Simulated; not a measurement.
System: zincblende AlN, space group F-43m, 2 atoms in the primitive cell, in a cell relaxed beforehand; cubic a = 4.342 Å. Here the cell is stretched along z by ±0.5 %, with x and y held, and the atoms are carried along without relaxing. LDA, all-electron LAPW, no spin polarisation, no spin-orbit coupling, 8×8×8 k mesh, fixed occupations.

Unstrained, the conduction levels that are followed lie 3.24 eV (X) and 4.39 eV (Γ) above the valence top at Γ.

Question: How will the band edges respond?

Answer: For each 1 % of strain: +28 meV at X [001], −21 meV at X [100]/[010] and −90 meV at Γ. For the X valleys E[001] − E[100] = Ξu (εzz − εxx), and the splitting is +49 meV for 1 %, so Ξu = 4.9 eV. The threefold valence top splits at 42 meV for each 1 % of strain; under tension the single level lies below the pair. With E(single) − E(pair) = 3b (εzz − εxx), b = −1.40 eV.

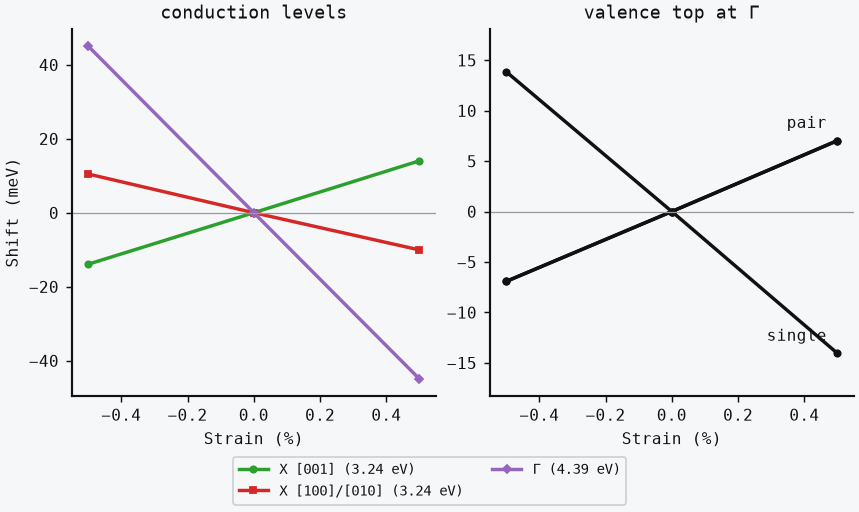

Shifts of the lowest conduction level at the points named, against the centre of the valence top at Γ (unstrained energies in the legend), and the splitting of that top about its centre. Directions are on the cubic axes.

LDA, GGA and most meta-GGA functionals understate gaps. The usual form of AlN is wurtzite. Spin-orbit coupling, left out here, splits this threefold top even without strain.

Time and hardware: 3 timed runs behind this (inputs of 2 atoms) needed 14 to 25 s of wall time each, on one thread of Arm Neoverse N1. Launch command: `dft run input.yaml --threads 1 --pin off --max-ram 3072MiB --backend cpu --events-out ev --progress --plain --runs-dir out`. The hosts were shared, and the program was a development build.
